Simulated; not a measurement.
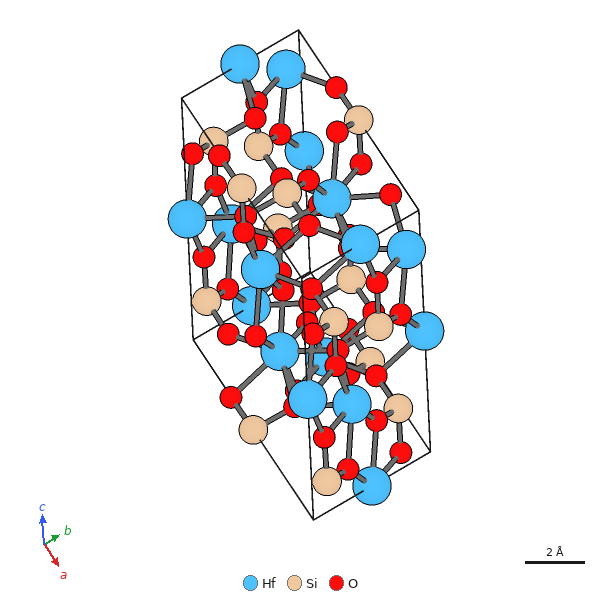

This ball-and-stick model is shown slightly off an axis. The lines enclose the supercell; boundary atoms appear with their images. The host is HfSiO4, in a cell of 48 sites, and the cell is neutral.

> Name the defect and give its surroundings.

A silicon vacancy. Around the empty site lie four O at about 1.8 Å.

Level of theory and settings: DFT PBE, scalar-relativistic, plane waves, PAW, a 420 eV plane-wave basis, a 2×2×2 mesh of k-points, Gaussian smearing of 0.01 eV, collinear spins.

> Is there a net moment in the defective cell?

Yes, a net moment of 4.0 μB per cell in this solution.

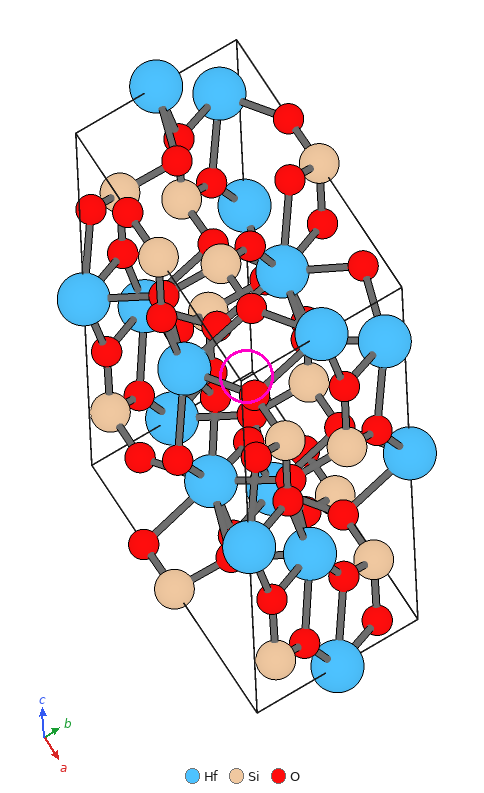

The same cell with a ring at the defect's site.

The atoms were relaxed in the host's cell with DFT PBE, scalar-relativistic, plane waves, PAW.

Time and hardware: the PBE relaxation behind this (47 atoms in its input) needed 89 s of wall time on 4 threads of Intel Xeon Platinum 8259CL (Skylake/Cascade Lake), with a peak memory of 3.1 GiB. The machine was shared, so the time is rough. The program was a development build.
